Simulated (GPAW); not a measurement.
# EuS (P1) in GPAW: single point with PBE

Aim: the single point of EuS with PBE.

Program: GPAW 26.7.0. These are calculated values, not measurements. Logs are shortened: lines on timing, memory, paths and dates and some standing lists are left out, and cuts for length are marked. The log counts tension as positive stress, the text compression.

## 1. The cell of the first run

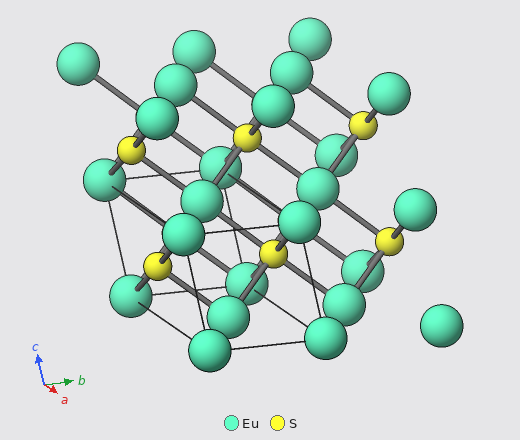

The structure, seen slightly off an axis (europium green, sulfur yellow).

## 2. Single point, PBE, collinear spin, ferromagnetic start (atoms moved at random, drawn with an rms of 0.05 Å)

The input, run.py:

```python
from ase.dft.bandgap import bandgap
from ase.io import read, write
from ase.units import GPa
from gpaw import GPAW, PW

atoms = read('POSCAR')
atoms.set_initial_magnetic_moments([7.0, 0.0])

calc = GPAW(mode=PW(800),
            xc='PBE',
            kpts={'size': (8, 8, 8), 'gamma': True},
            occupations={'name': 'fermi-dirac', 'width': 0.05},
            nbands=25,
            convergence={'density': 1e-05, 'energy': 1e-05},
            maxiter=150,
            txt='gpaw.txt')
atoms.calc = calc
energy = atoms.get_potential_energy()
forces = atoms.get_forces()
stress = atoms.get_stress()
calc.write('gs.gpw')
write('result.traj', atoms)
print(f'Energy: {energy:.6f} eV')
print('Forces (eV/A):')
print(forces.round(4))
print('Stress (GPa):', (stress / GPa).round(3))
print('Moments:', calc.get_magnetic_moments().round(3))
print('Fermi level:', round(calc.get_fermi_level(), 4), 'eV')
print(f'Gap: {bandgap(calc)[0]:.4f} eV, direct: {bandgap(calc, direct=True)[0]:.4f} eV')
```

The input, POSCAR:

```
EuS
1.0
    0.0000000000      2.9785000000      2.9785000000
    2.9785000000      0.0000000000      2.9785000000
    2.9785000000      2.9785000000      0.0000000000
Eu S
1 1
Direct
    0.0063140000      0.0007660000      0.0036810000
    0.5093810000      0.4883540000      0.5050720000
```

Potentials or basis: GPAW PAW data sets (gpaw-data 1.2.1), pw.

Started as:

```
$ OMP_NUM_THREADS=1 python run.py
```

gpaw.txt:

```text
__  _  _
 | _ |_)|_||  |
 |__||  | ||/\| - 26.7.0

Input parameters:
  mode=PW(ecut=800.0),
  convergence={'density': 1e-05, 'energy': 1e-05},
  kpts=MonkhorstPack(size=(8, 8, 8), gamma=True),
  maxiter=150,
  nbands=25,
  occupations=Occupations(name='fermi-dirac', width=0.05),
  xc=XC(name='PBE')

Diagonalizing LCAO Hamiltonian
Converting LCAO to pw mode

                S

       Eu

Atoms  # Å, Bohr magnetons
|   | symbol |        x |        y |        z |    initial magnetic moments |
|---|--------|----------|----------|----------|-----------------------------|
| 0 |     Eu | 0.013245 | 0.029770 | 0.021088 | ( 0.0000,  0.0000,  7.0000) |
| 1 |      S | 2.958919 | 3.021548 | 2.971754 | ( 0.0000,  0.0000,  0.0000) |

Unit cell  # Å
| periodic |        x |        y |        z |  lengths |    angles |
|----------|----------|----------|----------|----------|-----------|
|      yes | 0.000000 | 2.978500 | 2.978500 | 4.212235 | 60.000000 |
|      yes | 2.978500 | 0.000000 | 2.978500 | 4.212235 | 60.000000 |
|      yes | 2.978500 | 2.978500 | 0.000000 | 4.212235 | 60.000000 |

Number of symmetries: 1
Symmetry operations  # r_c * U_cc + t_c -> r_c
|   | kind |            matrix            |
|---|------|------------------------------|
| 0 |  E   |  1, 0, 0,  0, 1, 0,  0, 0, 1 |

BZ-sampling:
  Number of BZ points: 512
  Number of IBZ points: 260

  Monkhorst-Pack size: [8, 8, 8]
  Monkhorst-Pack shift: [0.0625, 0.0625, 0.0625]

K-points  # in reciprocal-cell coordinates
|     |                                coordinates |     weight |
|-----|--------------------------------------------|------------|
|   0 | (  0.00000000,   0.00000000,   0.00000000) | 0.00195312 |
|   1 | (  0.00000000,   0.00000000,   0.12500000) | 0.00390625 |
|   2 | (  0.00000000,   0.00000000,   0.25000000) | 0.00390625 |
|   3 | (  0.00000000,   0.00000000,   0.37500000) | 0.00390625 |
|   4 | (  0.00000000,   0.00000000,   0.50000000) | 0.00195312 |
|   5 | (  0.00000000,   0.12500000,  -0.37500000) | 0.00390625 |
|   6 | (  0.00000000,   0.12500000,  -0.25000000) | 0.00390625 |
|   7 | (  0.00000000,   0.12500000,  -0.12500000) | 0.00390625 |
|   8 | (  0.00000000,   0.12500000,   0.00000000) | 0.00390625 |
|   9 | (  0.00000000,   0.12500000,   0.12500000) | 0.00390625 |
| ... |                                            |            |
| 259 | (  0.50000000,   0.50000000,   0.50000000) | 0.00195312 |

Plane wave coefficients: 2733
Cutoff: 800.0 eV

Spin-components: 2 (collinear spins)
Bands:           25
Projectors:      13
Spin-degeneracy: 1
Datatype:        complex128

Parallelization:
  kpt:    1
  domain: 1
  band:   1

Density:
  Valence electrons: 23.0
  Components: 2
  Grid points: [28 28 28]
  Charge: 0.0  # |e|

Potential:
  Grid points: [28 28 28]

species:
  Eu:
    name:    Europium
    Z:       63.0
    valence: 17
    core:    46
    charge:  0.0  # [|e|]
    compensation charges:
      type: gauss
      rc: 0.35  # [Å]
      lmax: 2
    cutoffs:
      filter: 1.17  # [Å]
      core: 1.91  # [Å]
    projectors
    | kind |    occ | energy [eV] | rcut [Å] |
    |------|--------|-------------|----------|
    |   5s |  2.000 |     -44.666 |    1.164 |
    |   6s |  2.000 |      -3.623 |    1.164 |
    |   5p |  6.000 |     -23.775 |    1.164 |
    |   6p |  0.000 |      -1.197 |    1.164 |
    |   5d |  0.000 |      -1.557 |    1.164 |
    |   4f |  7.000 |      -2.712 |    1.164 |
    |    d |        |      25.654 |    1.164 |
    |    f |        |      24.500 |    1.164 |

    Using partial waves for Eu as LCAO basis

  S:
    name:    Sulfur
    Z:       16.0
    valence: 6
    core:    10
    charge:  0.0  # [|e|]
    compensation charges:
      type: gauss
      rc: 0.24  # [Å]
      lmax: 2
    cutoffs:
      filter: 1.77  # [Å]
      core: 1.66  # [Å]
    projectors
    | kind |    occ | energy [eV] | rcut [Å] |
    |------|--------|-------------|----------|
    |   3s |  2.000 |     -17.254 |    0.974 |
    |   3p |  4.000 |      -7.008 |    0.979 |
    |    s |        |       9.957 |    0.974 |
    |    p |        |      20.203 |    0.979 |
    |    d |        |       0.000 |    0.900 |

    Using partial waves for S as LCAO basis

Reference energy: -305938.431509  # eV

eigensolver:
  PPCG
  Converge bands: occupied
  niter=2

density mixing:
  MSR1-Mixer
  Pratt-step length: 0.05
  Maximum mixing coefficient: 0.75
  Old densities: 10
  SVD Regularization: 0.005
  Good broyden scale: 1.0
  Trust region scale: 1.0
  Backstep threshold: 4.0
  History deletion threshold: 6.0
  Fourier metric: weight=20.0, sigma=0.015

occupation numbers:
  Fermi-Dirac:
    width: 0.0500  # eV

poisson solver:
  ecut: 6400.0  # eV

xc functional:
  name: PBE with 2 nearest neighbor stencil

convergence criteria:
- Maximum integral of absolute [dens]ity change: 1e-05 electrons / valence electron
- Maximum [total energy] change in last 3 cyles: 1e-05 eV / valence electron
- Maximum integral of absolute [eigenst]ate change: 4e-08 eV^2 / valence electron
maximum number of iterations: 150

SCF iterations
|iter     | |      energy | eigst |  dens |  magmom |
|---------|-|-------------|-------|-------|---------|
|iter:   1| |  -19.352042 | -0.47 |       |  +7.0100|
|iter:   2| |  -18.594245 | -1.61 | -0.84 |  +6.9676|
|iter:   3| |  -18.442279 | -2.36 | -1.16 |  +6.9563|
|iter:   4| |  -18.364810 | -1.90 | -1.30 |  +6.9452|
|iter:   5| |  -18.359405 | -3.60 | -1.38 |  +6.9395|
|iter:   6| |  -18.340766 | -2.74 | -1.48 |  +6.9348|
|iter:   7| |  -18.354742 | -2.75 | -1.85 |  +6.9602|
|iter:   8| |  -18.346288 | -3.50 | -1.79 |  +6.9823|
|iter:   9| |  -18.344728 | -3.70 | -2.15 |  +6.9929|
|iter:  10| |  -18.344805 | -5.17 | -2.79 |  +6.9891|
|iter:  11| |  -18.344891c| -5.67 | -3.07 |  +6.9828|
|iter:  12| |  -18.344914c| -6.76 | -3.87 |  +6.9819|
|iter:  13| |  -18.344915c| -7.80c| -4.44 |  +6.9818|
|iter:  14| |  -18.344915c| -8.03c| -4.86 |  +6.9817|
|iter:  15| |  -18.344915c| -8.68c| -5.35c|  +6.9817|

Converged in 15 steps
Energy contributions relative to reference atoms: (reference = -305938.431509)

Energy contributions:
  Kinetic:          15.392535
  Coulomb:         -14.795788
  Zero:              0.148135
  External:          0.000000
  Xc:              -19.084745
  Entropy:          -0.010103
  Spinorbit:         0.000000
  ----------------------------
  Free energy:     -18.349967
  Extrapolated:    -18.344915

dipole moment: (-32.700556, -32.288733, -32.507112)  # |e|*Ang

Total magnetic moment: (0.000000, 0.000000, 6.981678)

Local magnetic moments
|        x |        y |         z |
|----------|----------|-----------|
| 0.000000 | 0.000000 |  6.614749 |  # Eu   0
| 0.000000 | 0.000000 | -0.058215 |  # S    1

Fermi level: 8.068
Eigenvalues  # (at kpt = [0.000, 0.000, 0.000])
| band index |      eig [eV] | occ [0-1] |      eig [eV] | occ [0-1] |
|------------|---------------|-----------|---------------|-----------|
|          0 |       -33.408 |     1.000 |       -30.320 |     1.000 |
|        ... |               |           |               |           |
|          2 |       -12.125 |     1.000 |        -9.821 |     1.000 |
|          3 |       -12.125 |     1.000 |        -9.821 |     1.000 |
|          4 |        -5.429 |     1.000 |        -5.420 |     1.000 |
|          5 |         5.283 |     1.000 |         5.432 |     1.000 |
|          6 |         5.284 |     1.000 |         5.432 |     1.000 |
|          7 |         5.284 |     1.000 |         5.432 |     1.000 |
|          8 |         7.622 |     1.000 |         9.470 |     0.000 |
|          9 |         7.794 |     0.996 |         9.903 |     0.000 |
|         10 |         7.794 |     0.996 |         9.907 |     0.000 |
|         11 |         7.794 |     0.996 |         9.912 |     0.000 |
|         12 |         8.085 |     0.413 |        10.793 |     0.000 |
|         13 |         8.087 |     0.402 |        10.796 |     0.000 |
|         14 |         8.088 |     0.398 |        11.977 |     0.000 |
|         15 |         8.862 |     0.000 |        12.538 |     0.000 |
|         16 |         9.149 |     0.000 |        12.538 |     0.000 |
|         17 |         9.155 |     0.000 |        12.538 |     0.000 |
|        ... |               |           |               |           |
|         24 |        20.568 |     0.000 |        21.309 |     0.000 |

No gap
No difference between direct/indirect transitions

Forces  # eV/Ang
|        x |        y |        z |
|----------|----------|----------|
| -0.09645 |  0.03885 | -0.08167 |  # Eu   0
|  0.09640 | -0.03883 |  0.08163 |  # S    1

Stress tensor  # eV/Ang^3
|         x |         y |         z |
|-----------|-----------|-----------|
|  0.014639 | -0.000027 |  0.000057 |
| -0.000027 |  0.014991 | -0.000023 |
|  0.000057 | -0.000023 |  0.014757 |

# Writing to gs.gpw (mode='')
```

It took 18 min on 1 thread of Arm Neoverse V1, shared host; peak memory 0.98 GiB.

Results:

| Item | Value |
| --- | --- |
| Free energy | -18.3500 eV |
| Pressure | -2.4 GPa |
| Largest force | 0.132 eV/Å |
| Band gap on the k mesh | none (metal or under the smearing width) |
| Net moment | 6.98 μB per cell |
| Site moments | Eu +6.61; S -0.06 μB |

Forces in eV/Å, atoms in the order of the input:
```
Eu  -0.096  0.039 -0.082
S    0.096 -0.039  0.082
```

Levels at points of the mesh, in eV from the Fermi level:
Spin up:
```
           k point  band 13  band 14  band 15  band 16  band 17  band 18
(0.00, 0.00, 0.00)     0.02     0.02     0.02     0.79     1.08     1.09
(0.00, 0.00, 0.50)    -0.33    -0.30    -0.27     2.90     3.22     3.66
(0.00, 0.50, 0.00)    -0.32    -0.30    -0.27     2.91     3.24     3.66
(0.00, 0.50, 0.50)    -0.33    -0.31    -0.12    -0.12     3.09     3.22
(0.50, 0.00, 0.00)    -0.33    -0.30    -0.27     2.90     3.22     3.66
(0.50, 0.00, 0.50)    -0.33    -0.31    -0.12    -0.12     3.10     3.22
(0.50, 0.50, 0.00)    -0.33    -0.31    -0.12    -0.12     3.10     3.22
(0.50, 0.50, 0.50)    -0.32    -0.30    -0.27     2.90     3.23     3.66
```
Spin down:
| k point | band 6 | band 7 | band 8 | band 9 | band 10 | band 11 |
| --- | --- | --- | --- | --- | --- | --- |
| (0.00, 0.00, 0.00) | -2.64 | -2.64 | -2.64 | 1.40 | 1.84 | 1.84 |
| (0.00, 0.00, 0.50) | -5.15 | -3.76 | -3.76 | 2.82 | 3.99 | 4.00 |
| (0.00, 0.50, 0.00) | -5.15 | -3.76 | -3.76 | 2.82 | 4.00 | 4.00 |
| (0.00, 0.50, 0.50) | -3.77 | -2.99 | -2.98 | -0.15 | 3.89 | 3.95 |
| (0.50, 0.00, 0.00) | -5.15 | -3.76 | -3.76 | 2.82 | 3.99 | 4.00 |
| (0.50, 0.00, 0.50) | -3.77 | -2.99 | -2.98 | -0.15 | 3.89 | 3.95 |
| (0.50, 0.50, 0.00) | -3.77 | -2.99 | -2.98 | -0.15 | 3.89 | 3.95 |
| (0.50, 0.50, 0.50) | -5.15 | -3.76 | -3.76 | 2.82 | 3.99 | 4.00 |

Caveat: one-centre terms of the f shell are cut off; spin-orbit coupling is left out, which moves the levels of the heavy elements; a cell with one magnetic atom can't hold antiferromagnetic order, which such compounds often take; without U or exact exchange the open f shell lies at the Fermi level, which spoils levels, moments and volumes. The state reached can hang on the start; a lower one may exist.
